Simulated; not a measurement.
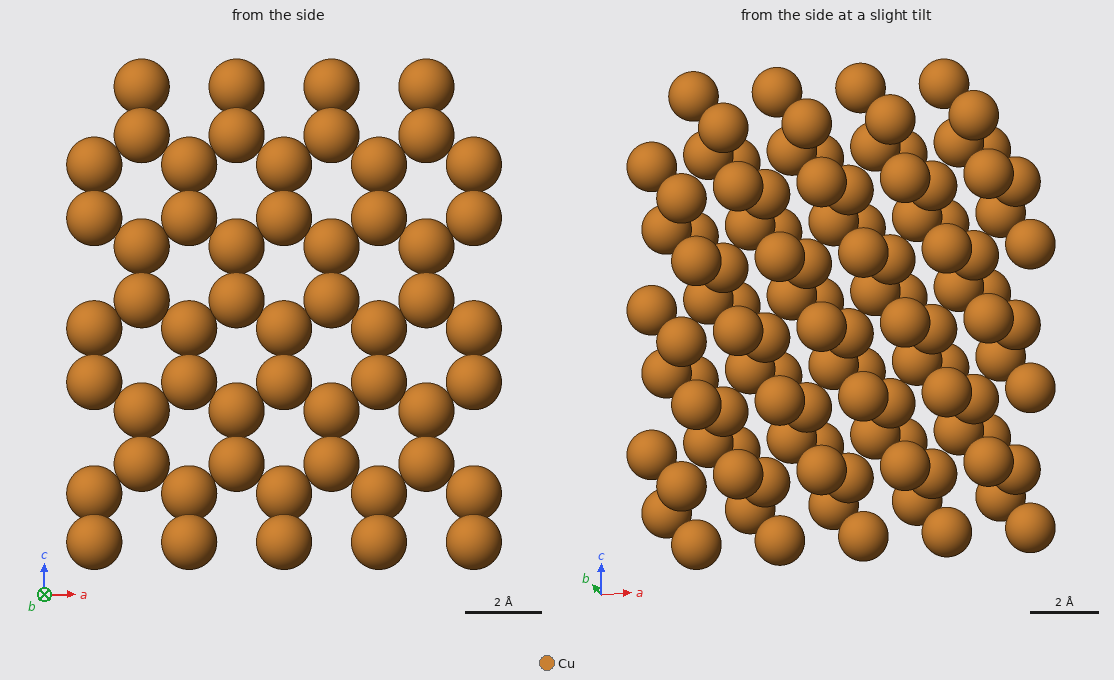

A spheres-only picture of a periodic slab, seen from the side and from the side at a slight tilt. The surface normal points up in side views; the vacuum is left out. 4×2 cells are drawn in the plane, with atoms at the edges repeated.

The cell holds 12 Cu. The slab was cut from bulk Cu (P6_3/mmc).

### What height do the atoms span?

About 12 Å from the lowest to the highest atom.

### Name the atomic layers in order from the top face down.

Twelve planes: Cu / Cu / Cu / Cu / Cu / Cu / Cu / Cu / Cu / Cu / Cu / Cu.

### Give the Miller indices of the face.

(1 0 0).

Run with an electronic-structure code, DFT PBEsol, scalar-relativistic, plane waves, PAW and these settings: a 420 eV plane-wave basis, k-point mesh 14×9×1, Gaussian smearing of 0.1 eV, no spin polarisation.

### How much energy takes an electron from the Fermi level to the vacuum on each side?

4.23 eV on both faces.

It derives from a structure based on an entry of the Materials Project, from which, or from its relaxed cell, a slab was cut. The atoms were relaxed in a fixed cell with DFT PBEsol, scalar-relativistic, plane waves, PAW.

Cost: the PBEsol relaxation behind this (12 atoms in its input) took 19 min of wall time on 2 threads of Intel Xeon at 2.5 GHz (Skylake/Cascade Lake), with a peak memory of 1.4 GiB. Command: `dft run input.yaml --threads 2 --pin off --max-ram 5120MiB --backend cpu --events-out ev --progress --plain --runs-dir out`. The host was shared, so the time is rough. The program was a development build.
